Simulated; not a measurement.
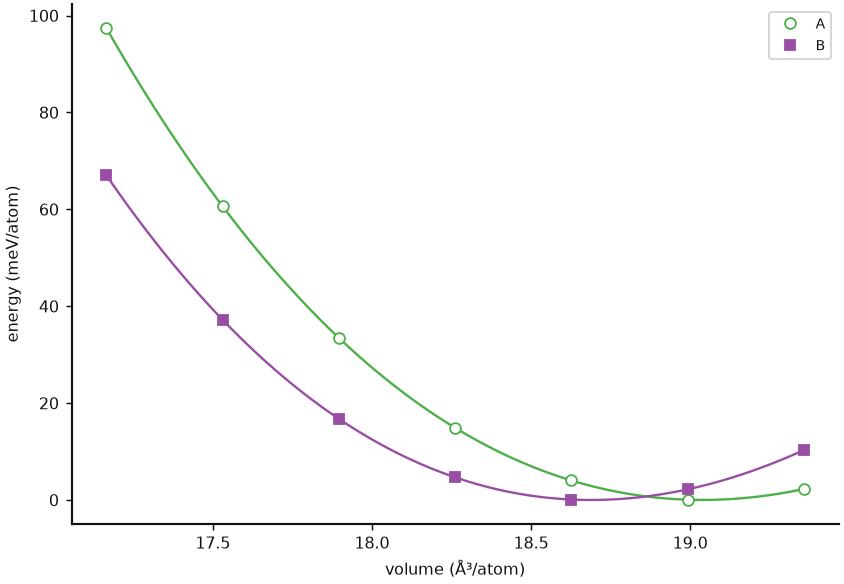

The figure compares two calculations of the energy against volume, each curve from its own zero. The first is for PtS₂, space group P-3m1 (No. 164).

The cell holds 3 atoms.

Calculation: plane-wave DFT, no spin polarisation; energies at scaled volumes of the given cell, shape and fractions fixed, counted from the fit's minimum, third-order Birch-Murnaghan fit. Level: LDA.

- k mesh: 9×9×5
- occupations: Fermi–Dirac
- smearing width: 0.05 eV
- potentials: built-in PAW
- wave cutoff: 420 eV
- density cutoff: 1680 eV

In the second, the level changes from LDA to PBEsol.

Which of A and B is the second calculation, and what did the change do?

A. The equilibrium volume rises from 18.69 to 19.04 Å³/atom (+1.9 %) and the bulk modulus falls from 147 to 139 GPa (−5.4 %).

For both, limits of the calculation: spin-orbit coupling left out, heavy elements; the atomic fractions, and in a volume scan the shape, are frozen while scaling, which makes layered, chain and framework solids too stiff.

V0 and the bulk modulus come from third-order Birch–Murnaghan fits.

Time and hardware: 16 timed runs behind this (inputs of 3 atoms) needed 1.8 to 18 s of wall time each (median 2.2 s), on 2 threads of Intel Xeon at 2.7 GHz. Of these: LDA single point (7 runs), 1.8 to 2 s each; PBEsol equation of state, 18 s. Each time covers all that its run computed. The hosts were shared with other jobs. The program was a development build.
